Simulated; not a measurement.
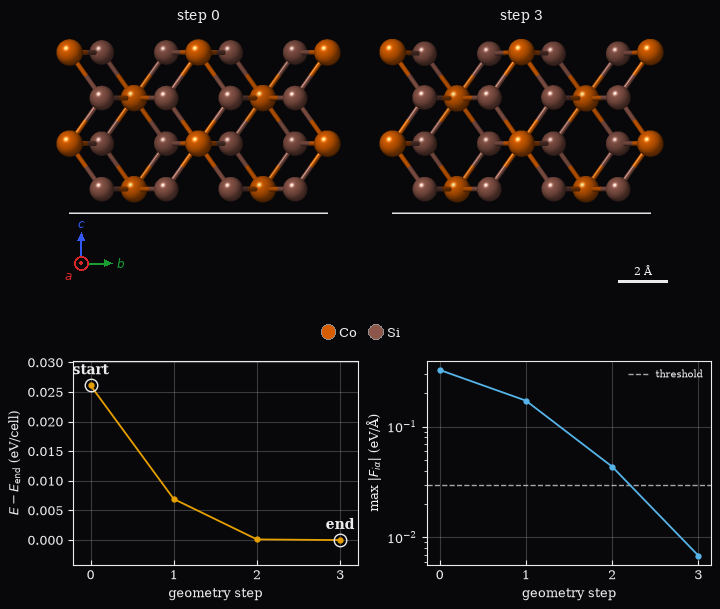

First and last geometry of a constrained relaxation of a slab of composition CoSi$_{2}$ (cut from the Fm-3m phase), with the history of the run. Style: ball-and-stick. Shown: the 1 × 2 repeat of the cell, outlined in the plane, without the vacuum, along the a axis.

Case: clean slab, lower half held. The slab is the (1 1 0) face of CoSi2. 6 atoms are held fixed.

The calculation used an electronic-structure code, DFT PBEsol, scalar-relativistic, plane waves, PAW.

Input file:
```yaml
crystal:
  lattice:
    - [3.7565103964, 0.0, 0.0]
    - [0.0, 5.3125079497, 0.0]
    - [0.0, 0.0, 22.6347655945]
  atoms:
    - { symbol: Co, position: [0.5, 0.5, 0.3755285189] }
    - { symbol: Si, position: [0.0, 0.75, 0.3755285189] }
    - { symbol: Si, position: [0.0, 0.25, 0.3755285189] }
    - { symbol: Co, position: [0.0, 0.0, 0.4585095063] }
    - { symbol: Si, position: [0.5, 0.25, 0.4585095063] }
    - { symbol: Si, position: [0.5, 0.75, 0.4585095063] }
    - { symbol: Co, position: [0.5, 0.5, 0.5414904937] }
    - { symbol: Si, position: [0.0, 0.75, 0.5414904937] }
    - { symbol: Si, position: [0.0, 0.25, 0.5414904937] }
    - { symbol: Co, position: [0.0, 0.0, 0.6244714811] }
    - { symbol: Si, position: [0.5, 0.25, 0.6244714811] }
    - { symbol: Si, position: [0.5, 0.75, 0.6244714811] }
basis:
  ecutwfc: 420
kpoints:
  mp_grid: { grid: [8, 6, 1] }
hamiltonian:
  xc: pbesol
scf:
  occupations: { method: gaussian, width: 0.1 }
output:
  forces: true
  eigenvalues: true
  write_density: true
  write_potential: true
  elf: true
  volumetric_format: npy
relax:
  adjacent_minimum: "off"
  f_tol: 0.03
  max_steps: 70
  constraints: [{ sites: [0, 1, 2, 3, 4, 5] }]
efield:
  axis: 3
  dipole_correction: true
  ramp_width: 0.04
```

Run as
```bash
dft run input.yaml --threads 4 --pin off --max-ram 10240MiB --backend cpu --events-out ev --progress --plain --runs-dir out
```

**What do the curves and the structures tell?**

It converged. The largest moves, 0.050 Å, are those of Si11 and Si12. Si11 goes along the normal (−c). By element the largest moves are Si 0.050 Å, Co 0.018 Å. The cell doesn't change. Some distances before and after: Co7–Si11 2.300 → 2.275 Å, Co4–Si8 2.300 → 2.314 Å, Si5–Co7 2.300 → 2.287 Å. Bond angles that change, for instance: Si11–Co10–Si12 180.0° → 176.6°. After 3 geometry steps the energy has fallen by 26.1 meV per cell of the calculation. Largest force component left free by the constraints: 0.32 eV/Å at the start, 0.0069 eV/Å at the end. The run took 62 s on 4 threads of Arm Neoverse V2, with other jobs on the host, peak memory 1.2 GiB.

Limits of the set-up: an element that often carries a moment was run without spin polarisation.
